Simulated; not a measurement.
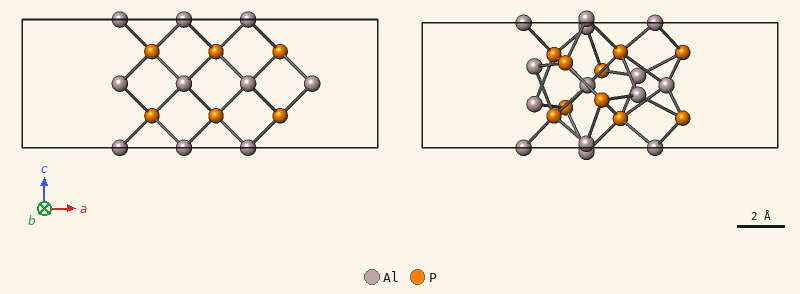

Two geometries of a wire of composition AlP, drawn at one scale. One is the start of a relaxation, the other its converged end. The picture is a ball-and-stick view of the cell of the calculation, with the vacuum cut short (origin shifted), seen along the b axis.

Theory: DFT PBE, scalar-relativistic, plane waves, PAW. Set-up: plane-wave cutoff 420 eV; k-point mesh 1 × 1 × 6; occupations gaussian; smearing width 0.05 eV; collinear spin; cell relaxed at fixed a, b, alpha, beta, gamma; force threshold 0.02 eV/Å; at most 45 steps.

Which one is relaxed?

The right one is the relaxed one. Case: wire along [0 0 1], 20 atoms a period. After 15 accepted moves (16 points after the start) the energy has fallen by 8.371 eV per cell of the calculation. The largest force component goes from 1.4 to 0.019 eV/Å. The SCF was repeated once at an unchanged geometry on a basis and grid sized afresh for the cell, which shifted the energy by 1.5 meV per cell of the calculation at most. The atom that moves furthest relative to the centre of the atoms is an Al atom (1.96 Å). Largest moves by element: Al 1.96 Å, P 0.95 Å. Along the periodic axis the drawn cell goes c 5.507 → 5.365 Å (−2.6 %). Some distances before and after: Al–P 4.566 → 2.776 Å, P–P 3.894 → 2.252 Å, Al–P 2.385 → 2.586 Å, Al–P 2.385 → 2.280 Å. Bond angles that change, for instance: Al–P–Al 109.5° → 71.3°, P–Al–P 109.5° → 144.4°, P–Al–P 109.5° → 142.7°. The program noted that the starting moments weren't kept. The run may lie on a higher electronic state than the lowest, so the end point isn't shown to be the ground-state structure.

The PBE cell relaxation behind this (20 atoms in its input) needed 22 min of wall time on 4 threads of Arm Neoverse V1, with a peak memory of 2.8 GiB. Command: `dft run input.yaml --threads 4 --pin off --max-ram 11264MiB --backend cpu --events-out ev --progress --plain --runs-dir out`. The host was shared, so the time is rough. The program was a development build.
